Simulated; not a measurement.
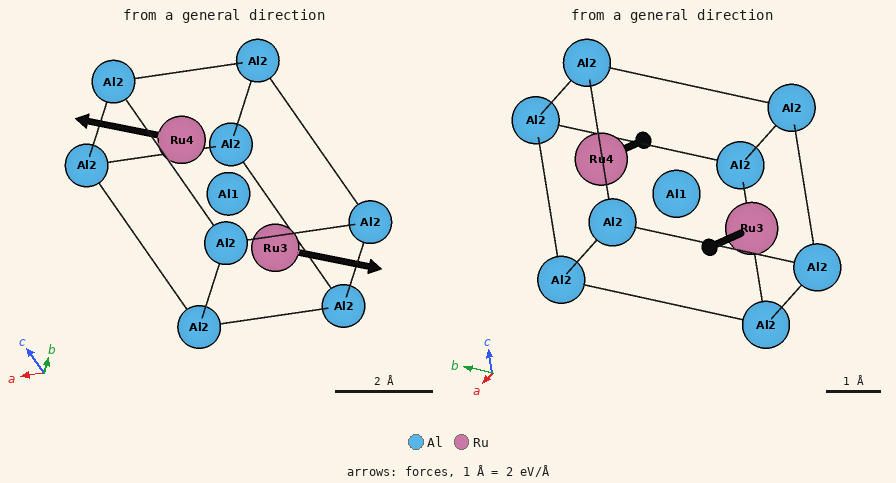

The structure above is drawn in spheres-only style and viewed from two general directions. Thin lines show the simulation cell, with boundary atoms drawn in all their periodic places. The arrows are the computed forces on the atoms.

System: AlRu. Theory: DFT PBE, scalar-relativistic, plane waves, PAW. Numerical settings: a kinetic-energy cutoff of 420 eV, k-mesh 18×18×18, Gaussian smearing of 0.15 eV, no spin polarisation.

**Could this be the end point of a relaxation?**

No. The atoms still feel forces of up to about 3.6 eV/Å, far above a usual threshold of 0.01 to 0.03 eV/Å.

**Name the atom under the greatest force.**

Ru3 and Ru4, about 3.6 eV/Å.

The cell started as a structure as deposited in the Crystallography Open Database. The cell was then strained or its atoms displaced on purpose. It was run through an electronic-structure code as a DFT input.

Cost: the PBE single point behind this (4 atoms in its input) took 25 s of wall time on 2 threads of Intel Xeon at 2.5 GHz (Skylake/Cascade Lake), with a peak memory of 0.7 GiB. The host was shared with other jobs. The program was a development build.
